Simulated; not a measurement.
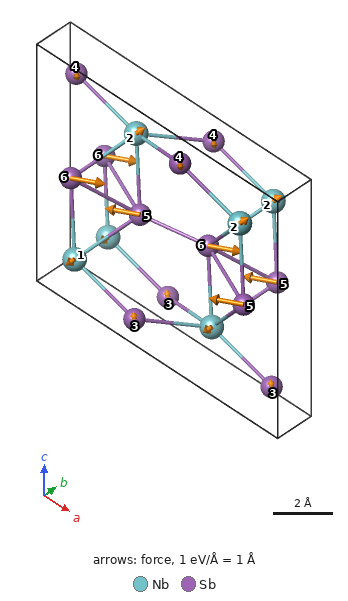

Starting geometry of a crystal of NbSb2 (a generated structure, set up in C2/m) (coarse preliminary run) with the computed forces as orange arrows. Style: ball-and-stick. Shown: the conventional cell (2 times the calculation's cell), slightly off an axis. Lengths and directions refer to the drawn axes.

Case: As → Sb on all its sites, cell and atoms relaxed.

The calculation used an electronic-structure code, DFT PBEsol, scalar-relativistic, plane waves, PAW. Set-up: plane-wave cutoff 420 eV; k-point mesh 6 × 6 × 4; occupations gaussian; smearing width 0.1 eV; no spin polarisation; cell and atoms relaxed; force threshold 0.05 eV/Å; at most 60 steps.

**What follows when this structure is relaxed?**

It isn't relaxed: the largest force vector, on Sb atoms, is 1.28 eV/Å. The atoms end up moving mostly along the starting forces (cosine between the two patterns 0.85). The largest moves relative to the cell, 0.067 Å, are those of Sb5 and Sb6. Sb5 goes along [−1 0 −1]. By element the largest moves are Sb 0.067 Å, Nb 0.048 Å. The volume changes by +3.2 %, with a 9.954 → 10.233 Å (+2.8 %), b 3.585 → 3.610 Å (+0.7 %), c 8.290 → 8.315 Å (+0.3 %), β 119.4° → 120.0°. Among the contacts that change: Sb5–Sb6 2.613 → 2.789 Å, Sb3–Sb4 3.179 → 3.308 Å, Nb1–Nb2 3.214 → 3.135 Å, Nb1–Sb3 2.897 → 2.967 Å. Among the angles between lasting bonds that change: Nb2–Sb5–Sb6 113.1° → 110.1°. The space group stays C2/m (No. 12). Over 3 accepted moves (5 points after the start) the energy falls by 35.4 meV per atom. Largest force component: 1.2 eV/Å at the start, 0.027 eV/Å at the end. The pressure goes from 4.52 to 0.04 GPa. The line search rejected the trial step at point 3 of the run, counted from 0. The SCF was repeated once at an unchanged geometry on a basis and grid sized afresh for the cell, which shifted the energy by 0.2 meV per atom at most. Cost: 110 s on 1 thread of Arm Neoverse V1 (shared host), peak memory 0.57 GiB.
